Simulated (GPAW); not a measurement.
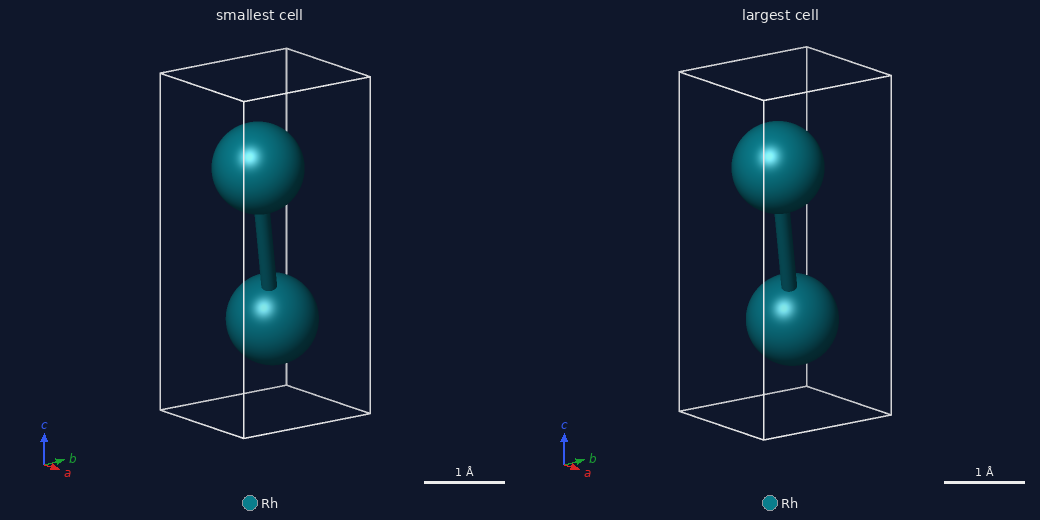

Rh, hexagonal close-packed (Mg type), space group P6₃/mmc (No. 194), relaxed (cell and atoms, zero pressure) with five choices of dispersion term on top of PBEsol; the smallest and the largest of the relaxed conventional cells are drawn to one scale (sticks follow a distance rule). The start was a structure listed in the Materials Project. This isn't the form of Rh at room conditions, which is fcc.

Alike in all runs: GPAW 26.7.0; functional PBEsol; potentials PAW data sets generated in the run's folder for this functional; cutoff 600 eV; k mesh 8 × 8 × 5 on the run's cell of 2 atoms; occupations fermi-dirac, width 0.05 eV; no spin polarisation; no spin-orbit coupling. All runs are metallic.

| level | volume (Å³/atom) | a (Å) | c (Å) |
| --- | --- | --- | --- |
| D3(BJ) | 13.35 | 2.676 | 4.306 |
| none | 13.69 | 2.699 | 4.339 |
| D3(BJ)-ATM | 13.44 | 2.682 | 4.315 |
| D4 | 13.45 | 2.683 | 4.316 |
| D3 | ? | ? | ? |

Q: Fill in the row of D3.

A: Volume 13.38 Å³/atom; a 2.678 Å; c 4.309 Å. That is between D3(BJ) and D3(BJ)-ATM in volume.

Q: Order the levels by the relaxed volume, smallest first.

A: D3(BJ) (13.35 Å³/atom), D3 (13.38 Å³/atom), D3(BJ)-ATM (13.44 Å³/atom), D4 (13.45 Å³/atom), none (13.69 Å³/atom). Rows within a few tenths of a per cent can't be told apart.

Caveat: the grids may change between steps; pairwise dispersion terms can overbind metals strongly.

Time and hardware: 5 timed runs behind this (inputs of 2 atoms) took 59 to 66 s of wall time each (median 62 s), on one thread of Intel Xeon Platinum 8488C (Sapphire Rapids). For example: PBEsol+D3(BJ) cell relaxation, 59 s; PBEsol+D3 cell relaxation, 60 s; PBEsol+D4 cell relaxation, 63 s; PBEsol cell relaxation, 66 s. Each time covers all that its run computed. The hosts were shared with other jobs.
